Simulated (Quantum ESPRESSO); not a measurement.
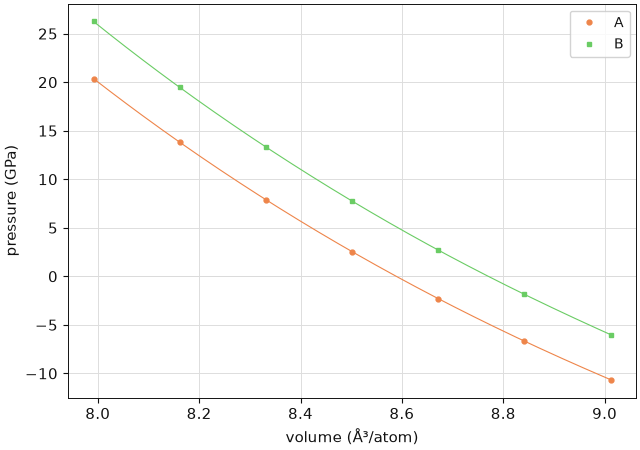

The picture above shows the pressure against volume, with one curve for each functional, for Al₂O₃ (space group R-3c). The labels are replaced by letters. In alphabetical order the cases are: PBE; PBEsol.

Calculation (Quantum ESPRESSO 7.5): plane-wave DFT, no spin polarisation; energies at scaled volumes of the given cell, shape and fractions fixed, counted from the fit's minimum, third-order Birch-Murnaghan fit. All runs: no spin polarisation.

```csv
setting,value
k mesh,7×7×7
occupations,Fermi–Dirac
smearing width,0.05 eV
```

Which letter stands for which functional?

A: PBEsol; B: PBE.

Limits of the calculation: the atomic fractions, and in a volume scan the shape, are frozen while scaling, which makes layered, chain and framework solids too stiff.

Run times: 16 timed runs behind this (inputs of 10 atoms) took 61 s to 12 min of wall time each (median 1.7 min), on 2 MPI ranks of Arm Neoverse V1. The hosts were shared with other jobs, which can slow a run.
